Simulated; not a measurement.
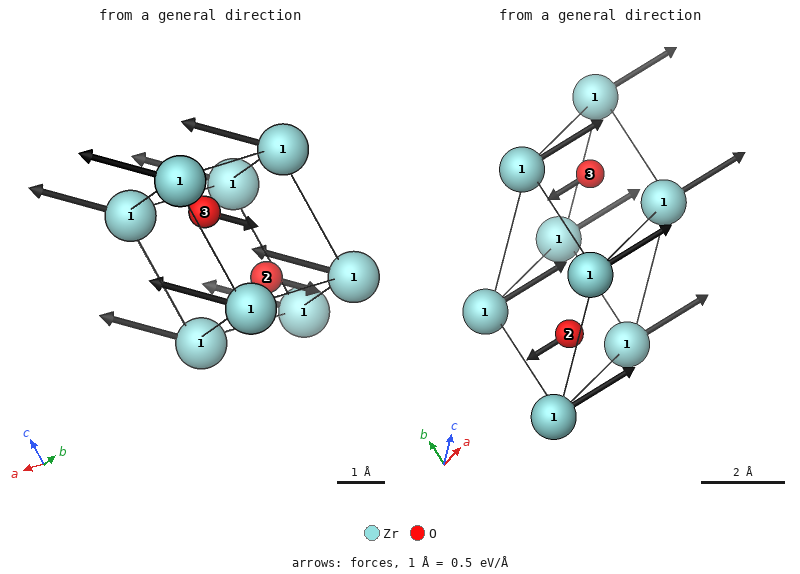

The figure gives a spheres-only picture of the atoms, viewed from two general directions. The wireframe shows the simulation cell. The arrows are the computed forces on the atoms.

System: ZrO₂. Calculation details: unnamed code, DFT r2SCAN, scalar-relativistic, plane waves, PAW; an energy cutoff of 500 eV, Brillouin-zone sampling on an 8×8×8 mesh, Gaussian smearing of 0.05 eV, no spin polarisation.

Are the forces small enough to call this converged?

No. The atoms still feel forces of up to about 0.91 eV/Å, far above a usual threshold of 0.01 to 0.03 eV/Å.

Name the atom under the greatest force.

Zr1, about 0.91 eV/Å.

List the mean force on each species.

Mean magnitudes: about Zr 0.91 eV/Å, O 0.45 eV/Å.

The cell started as a structure as deposited in the Crystallography Open Database. The cell was then strained or its atoms displaced on purpose. A calculation with the program used it as input.

Cost: the r2SCAN single point behind this (3 atoms in its input) needed 9.1 s (wall time) on 2 threads of Intel Xeon at 2.5 GHz (Skylake/Cascade Lake), with a peak memory of 0.46 GiB. The host was shared with other jobs. The program was a development build.
